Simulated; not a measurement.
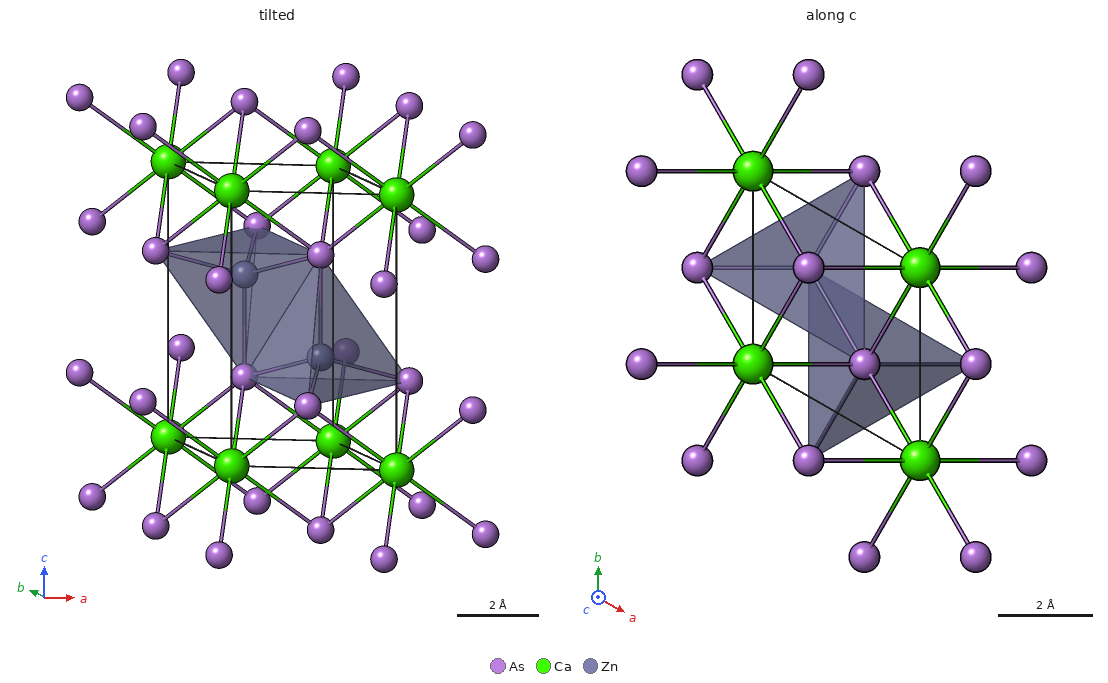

A polyhedral picture of a crystal structure, seen slightly off an axis and along the c axis. Thin lines show the conventional unit cell, with boundary atoms drawn in all their periodic places. Some neighbours outside the box are added. Cell: a = 4.13 Å, b = 4.13 Å, c = 6.96 Å, α = 90.00°, β = 90.00°, γ = 120.00°.

The model is a structure as deposited in the Crystallography Open Database, scaled to 97.9 % of the listed volume; its atoms and cell weren't optimised. It was run through an electronic-structure code as a DFT input.

> Summary of the structure:

Formula: CaZn2As2. The symmetry is that of P-3m1 (No. 164), on a primitive hexagonal lattice. Prototype: CaAl₂Si₂ type. In the cell are 1 Ca, 2 Zn, 2 As, which makes 1 formula unit. The polyhedra are ZnAs4 tetrahedra; they share corners and edges. Each As atom has four Zn and three Ca (about 2.5 to 2.6 Å to Zn, 3.0 Å to Ca) around it. Each Ca is bonded to six As in an octahedral arrangement at about 3.0 Å. Zn is linked to four As in a tetrahedral arrangement at about 2.5 to 2.6 Å.

Run with DFT, PAW plane waves, r2SCAN and these settings: a cutoff energy of 500 eV, k-point mesh 7×7×4, Gaussian smearing of 0.036 eV, no spin polarisation.

> What does the calculation say: metal or gapped?

A semiconductor at this level, with a gap of 0.91 eV on the k-mesh.

> What net charge does each kind of atom have (Bader)?

Ca +1.44 e; Zn +0.57 e; As -1.29 e.

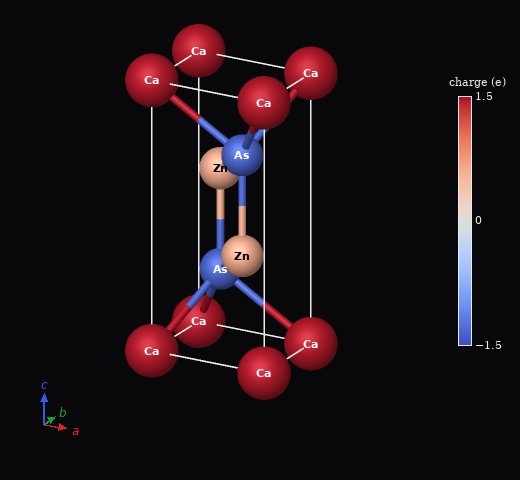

The atoms coloured by those charges. The run's cell of 5 atoms is drawn.

> Is the structure relaxed at this level of theory?

No. The largest force is 0.04 eV/Å, on As. The pressure is 0.7 GPa, so the cell would expand.

Time and hardware: the run behind this (5 atoms in its input) needed 57 s of wall time on one thread (processor not recorded). The program was a development build.
